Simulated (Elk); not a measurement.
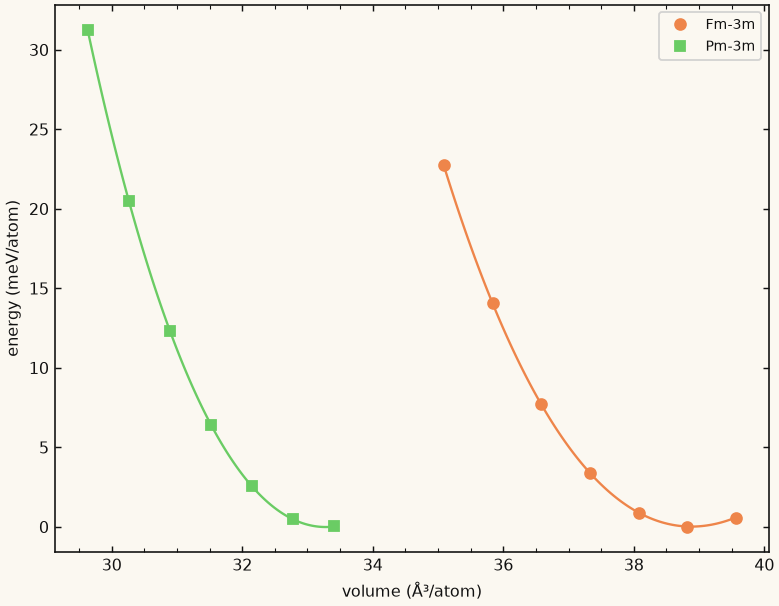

The figure shows the energy against volume, with one curve for each structure, for TlBr. Each energy curve has its own zero, so the curves don't rank the structures.

Method: all-electron LAPW DFT, no spin polarisation; energies at scaled volumes of the given cell, shape and fractions fixed, counted from the fit's minimum, third-order Birch-Murnaghan fit (Elk 11.2.3 (patched build)). Level: PBE.

- k mesh: 7×7×7
- occupations: Fermi–Dirac
- smearing width: 0.05 eV
- potentials: APW+lo converged

Order the curves by fitted equilibrium volume, smallest first.

Pm-3m 33.281, Fm-3m 38.884 Å³/atom.

Order the curves by fitted bulk modulus, smallest first.

Fm-3m 16.0, Pm-3m 19.9 GPa.

Keep in mind: the fit and the printed pressures may not fully agree, or the minimum may lie near the end of the range (Pm-3m); spin-orbit coupling left out, heavy elements.

Cost: of two timed runs behind this (PBE single point; inputs of 2 atoms), the shorter took 2.4 min of wall time and the longer 4.9 min, on 2 to 4 threads of Arm Neoverse V1 or Intel Xeon 6975P-C (Granite Rapids). The hosts were shared, so the times are rough.
